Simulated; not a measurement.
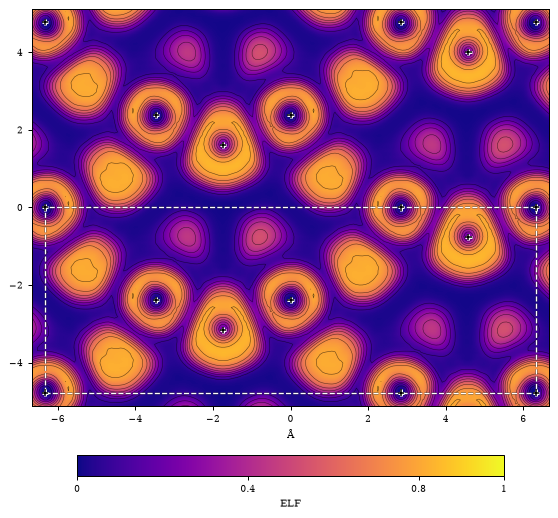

The ELF on a plane through atoms (crosses mark nuclei in the plane).

The calculation used DFT r2SCAN, scalar-relativistic, plane waves, PAW.

Candidates:
A. Ta2O5, a = 12.65 Å, b = 4.77 Å, c = 5.43 Å, α = 90.00°, β = 105.94°, γ = 90.00°. Space group C2/c; changed on purpose from its base cell (volume × 0.94, shape and atoms relaxed); computed pressure about 9 GPa in this cell.
B. BaFeO3, a = 3.77 Å, b = 3.77 Å, c = 3.77 Å, α = 90.00°, β = 90.00°, γ = 90.00°. Space group Pm-3m; changed on purpose from its base cell (volume × 0.88); computed pressure about 25 GPa in this cell; spin-polarised.
C. Re3B, a = 2.89 Å, b = 9.31 Å, c = 7.26 Å, α = 90.00°, β = 90.00°, γ = 90.00°. Space group Cmcm; computed pressure about 3 GPa in this cell; computed without spin polarisation.

### Which candidate gave the map?

Candidate A: Ta2O5 on the (001) plane of the conventional cell, which holds Ta and O. Ta–O (1.90 Å): the ELF peaks at about 0.80 in the valence shell of O, 0.5 Å from its nucleus, and drops to about 0.25 between the two atoms: no shared electron pair shows on this line.

Timing: 3 timed runs behind this (inputs of 5 to 14 atoms) took 43 s to 9.4 min of wall time each, on 1 to 4 threads of Arm Neoverse V2 or Intel Xeon at 2.5 GHz (Skylake/Cascade Lake). The hosts were shared, so the times are rough. The program was a development build.
